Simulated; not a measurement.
System: Si₂N₂O (slab).

Input

```
crystal:
  lattice:
    - [5.2707391366, 0.0, 0.0]
    - [2.350543162, 6.7994654911, 0.0]
    - [0.0, 0.0, 27.9570971499]
  atoms:
    - { symbol: Si, position: [0.4989142804, 0.3629271621, 0.2682681954] }
    - { symbol: "N", position: [0.1614069395, 0.5025830205, 0.2723352775] }
    - { symbol: "N", position: [0.8558158078, 0.8808411197, 0.3030679989] }
    - { symbol: Si, position: [0.0503395202, 0.6478033245, 0.3225744031] }
    - { symbol: "N", position: [0.6213855523, 0.2914561163, 0.325632493] }
    - { symbol: Si, position: [0.7034410432, 0.0519287351, 0.3467771387] }
    - { symbol: "N", position: [0.3157944206, 0.6697142154, 0.3563652143] }
    - { symbol: O, position: [0.866479534, 0.5600667096, 0.3574027809] }
    - { symbol: Si, position: [0.6145297695, 0.4774190293, 0.3655864887] }
    - { symbol: O, position: [0.4282568397, 0.021380786, 0.3671687177] }
    - { symbol: Si, position: [0.2676312925, 0.8815444398, 0.3897892243] }
    - { symbol: "N", position: [0.9301239516, 0.0212002982, 0.3938563065] }
    - { symbol: "N", position: [0.6245328199, 0.3994583974, 0.4245890279] }
    - { symbol: Si, position: [0.8190565323, 0.1664206023, 0.444095432] }
    - { symbol: "N", position: [0.3901025644, 0.810073394, 0.4471535219] }
    - { symbol: Si, position: [0.4721580553, 0.5705460128, 0.4682981677] }
    - { symbol: "N", position: [0.0845114327, 0.1883314932, 0.4778862433] }
    - { symbol: O, position: [0.6351965461, 0.0786839873, 0.4789238099] }
    - { symbol: Si, position: [0.3832467816, 0.996036307, 0.4871075177] }
    - { symbol: O, position: [0.1969738518, 0.5399980638, 0.4886897467] }
    - { symbol: Si, position: [0.0363483046, 0.4001617176, 0.5113102533] }
    - { symbol: "N", position: [0.6988409638, 0.5398175759, 0.5153773355] }
    - { symbol: "N", position: [0.3932498321, 0.9180756751, 0.5461100568] }
    - { symbol: Si, position: [0.5877735444, 0.68503788, 0.565616461] }
    - { symbol: "N", position: [0.1588195766, 0.3286906717, 0.5686745509] }
    - { symbol: Si, position: [0.2408750674, 0.0891632906, 0.5898191966] }
    - { symbol: "N", position: [0.8532284449, 0.7069487709, 0.5994072722] }
    - { symbol: O, position: [0.4039135583, 0.597301265, 0.6004448389] }
    - { symbol: Si, position: [0.1519637938, 0.5146535847, 0.6086285467] }
    - { symbol: O, position: [0.9656908639, 0.0586153415, 0.6102107757] }
    - { symbol: Si, position: [0.8050653168, 0.9187789953, 0.6328312823] }
    - { symbol: "N", position: [0.4675579759, 0.0584348537, 0.6368983645] }
    - { symbol: "N", position: [0.1619668442, 0.4366929528, 0.6676310858] }
    - { symbol: Si, position: [0.3564905566, 0.2036551577, 0.68713749] }
    - { symbol: "N", position: [0.9275365887, 0.8473079494, 0.6901955799] }
    - { symbol: Si, position: [0.0095920796, 0.6077805683, 0.7113402256] }
    - { symbol: "N", position: [0.621945457, 0.2255660486, 0.7209283012] }
    - { symbol: O, position: [0.1726305704, 0.1159185428, 0.7219658678] }
    - { symbol: Si, position: [0.9206808059, 0.0332708624, 0.7301495756] }
    - { symbol: O, position: [0.734407876, 0.5772326192, 0.7317318046] }
basis:
  ecutwfc: 420
kpoints:
  mp_grid: { grid: [6, 4, 1] }
hamiltonian:
  xc: pbe
scf:
  occupations: { method: gaussian, width: 0.05 }
output:
  forces: true
  eigenvalues: true
  write_density: true
  write_potential: true
  elf: true
  volumetric_format: npy
relax:
  adjacent_minimum: "off"
  f_tol: 0.02
  max_steps: 60
efield:
  axis: 3
  dipole_correction: true
  ramp_width: 0.04
```

Launched as:

```sh
dft run input.yaml --threads 4 --pin off --max-ram 10240MiB --backend cpu --events-out ev --progress --plain --runs-dir out
```

The fields are those of the run's last geometry, not of the input's.

The SCF solution may not be the lowest one.

All numbers below come from an electronic-structure code, DFT PBE, scalar-relativistic, plane waves, PAW.

What will maps of the valence pseudo-density and electron localisation function show?

Si–O (1.53 Å): the density is about 1.5 e/Å³ at the midpoint; the ELF peaks at about 0.80 between the atoms (a polar covalent bond).
Si–N (1.68 Å): the density is about 1.2 e/Å³ at the midpoint; the ELF peaks at about 0.90 between the atoms, as expected for a shared but strongly polarised pair.

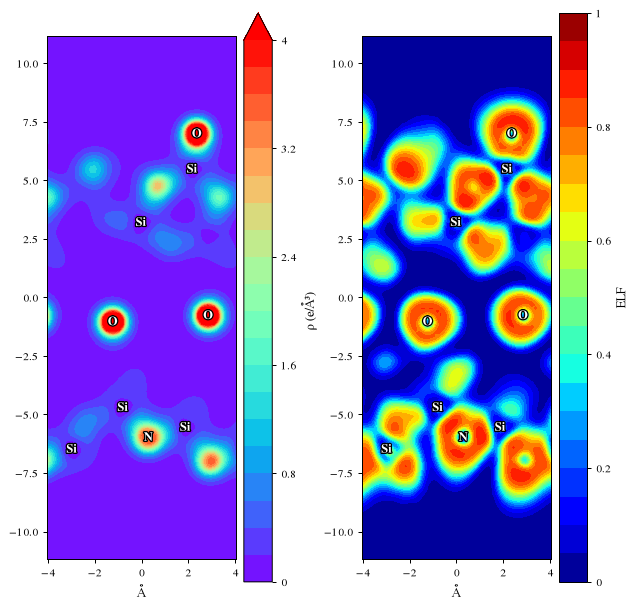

Computed valence pseudo-density and electron localisation function on the (110) plane of the calculation cell, a cut from vacuum to vacuum, in this order. Atoms just off the plane (N, 0.3 Å away and Si, 0.3 Å away) can leave unmarked features too.

The density is the valence pseudo-density of a PAW calculation; it isn't the true density close to the nuclei.

Time and hardware: the PBE relaxation behind this (40 atoms in its input) took 12 min on 4 threads of Intel Xeon 6975P-C (Granite Rapids), with a peak memory of 3.5 GiB. The host was shared, so the time is rough. The program was a development build.
